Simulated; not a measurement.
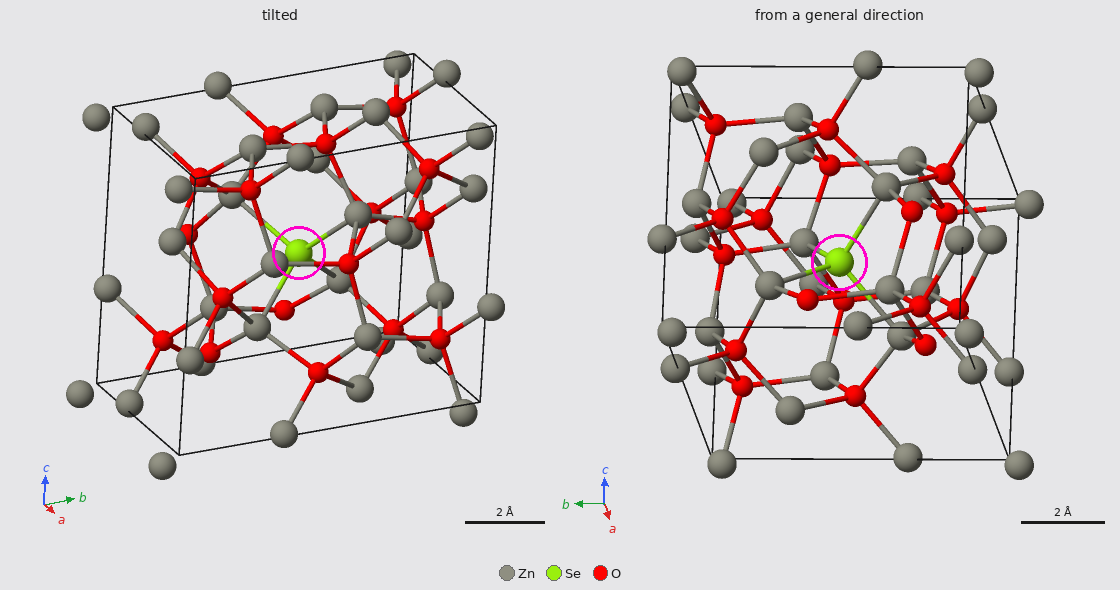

The crystal in a ball-and-stick representation, seen slightly off an axis and from a general direction. The wireframe shows the supercell. The host is ZnO, in a cell of 36 sites, and the cell is neutral. A ring marks the defect's site.

**Name the defect and give its surroundings.**

Selenium on an oxygen site (a substitutional impurity). It is bonded to four Zn in a tetrahedral arrangement at about 2.3 Å.

The atoms were relaxed in the host's cell with the program, DFT PBE, scalar-relativistic, plane waves, PAW.

The PBE relaxation behind this (36 atoms in its input) took 46 s of wall time on 8 threads of Arm Neoverse V1, with a peak memory of 1.3 GiB. The machine was shared with other jobs. The program was a development build.
